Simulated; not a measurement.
```xyz
10
Lattice="3.0563 0.0000 0.0000 0.0000 4.5886 0.0000 0.0000 0.0000 24.1188" Properties=species:S:1:pos:R:3 pbc="T T T"
Ta    1.5282    4.0219    7.4819
Ru    0.0000    1.7402    7.6874
Ta    1.5282    1.7323    9.7775
Ru    0.0000    4.0558    9.7201
Ta    1.5282    3.8124   12.0591
Ru    0.0000    1.5179   12.0599
Ta    1.5282    1.3050   14.3415
Ru    0.0000    3.5704   14.3984
Ta    1.5282    3.6043   16.6369
Ru    0.0000    1.2973   16.4314
```

Computed without spin polarisation.

The calculation used an electronic-structure code, DFT PBE, scalar-relativistic, plane waves, PAW.

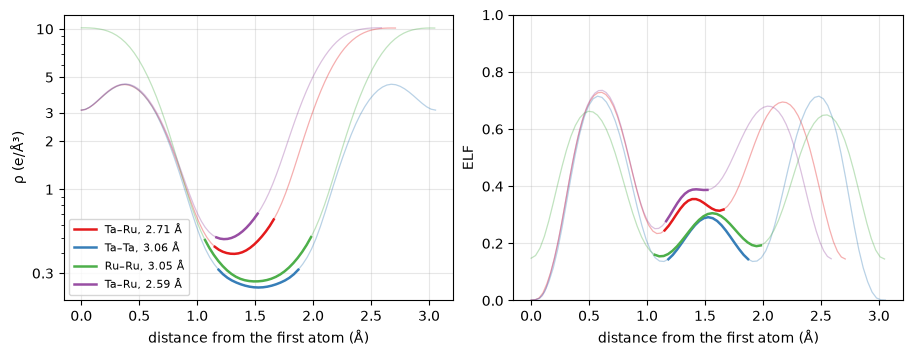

TaRu (slab). Valence pseudo-density and ELF along straight lines between neighbouring atoms. Thin, pale parts lie inside the atomic spheres.

In a PAW calculation such maps are meaningful between the atoms, not at the nuclei.

> Compare the contacts.

Ta–Ru (2.71 Å): the density is about 0.4 e/Å³ at the midpoint; the ELF is about 0.35 at the midpoint.
Ta–Ta (3.06 Å): the density is about 0.24 e/Å³ at the midpoint; the ELF is about 0.30 at the midpoint (no localised pair shows between them).
Ru–Ru (3.05 Å): ρ at the midpoint is about 0.27 e/Å³; the ELF is about 0.30 at the midpoint.
Ta–Ru (2.59 Å): the density is about 0.5 e/Å³ at the midpoint; the ELF is about 0.35 at the midpoint.

Timing: the PBE relaxation behind this (10 atoms in its input) took 20 min of wall time on one thread of AMD EPYC (Zen 3), with a peak memory of 0.95 GiB. Launch command: `dft run input.yaml --threads 1 --pin off --max-ram 2560MiB --backend cpu --events-out ev --progress --plain --runs-dir out`. The host was shared, and the program was a development build.
